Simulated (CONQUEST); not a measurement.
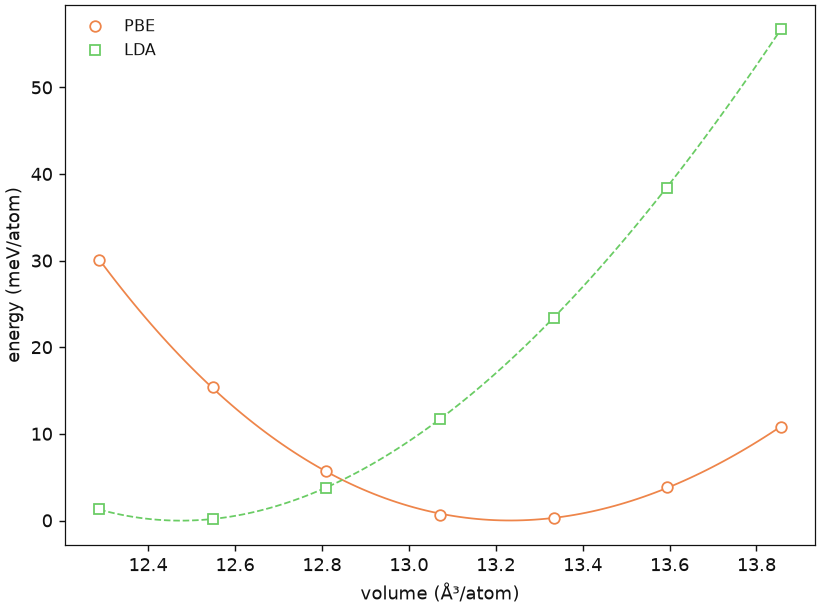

The figure shows the energy against volume, with one curve for each functional, for HfBe₂ (space group P6/mmm).

Calculation (CONQUEST 1.3): DFT in numerical atomic orbitals with pseudopotentials, no spin polarisation; energies at scaled volumes of the given cell, shape and fractions fixed, counted from the fit's minimum, third-order Birch-Murnaghan fit. All runs: no spin polarisation.

k mesh 8×7×4; occupations Fermi–Dirac; smearing width 0.05 eV.

Settings that differ: PBE: potentials PseudoDojo-NC-PBE; LDA: potentials PseudoDojo-NC-LDA.

> Order the curves by fitted equilibrium volume, smallest first.

LDA 12.475, PBE 13.233 Å³/atom.

> Order the curves by fitted bulk modulus, smallest first.

PBE 127.4, LDA 142.9 GPa.

Keep in mind: shape and atomic fractions are frozen while scaling, which makes layered, chain and framework solids too stiff.

The computed values:

PBE:
```tsv
volume (Å³/atom)	energy (meV/atom)
12.29	30.12
12.55	15.37
12.81	5.68
13.07	0.66
13.33	0.27
13.59	3.92
13.86	10.78
```

LDA:
```tsv
volume (Å³/atom)	energy (meV/atom)
12.29	1.31
12.55	0.17
12.81	3.80
13.07	11.76
13.33	23.44
13.59	38.44
13.86	56.72
```

Wall time of the runs: PBE equation of state, 6.6 min on one thread of AMD EPYC 9R45 (Zen 5); LDA equation of state, 25 min on one thread of AMD EPYC (Zen 3). This isn't a like-for-like benchmark. The hosts were shared with other jobs, which can slow a run.
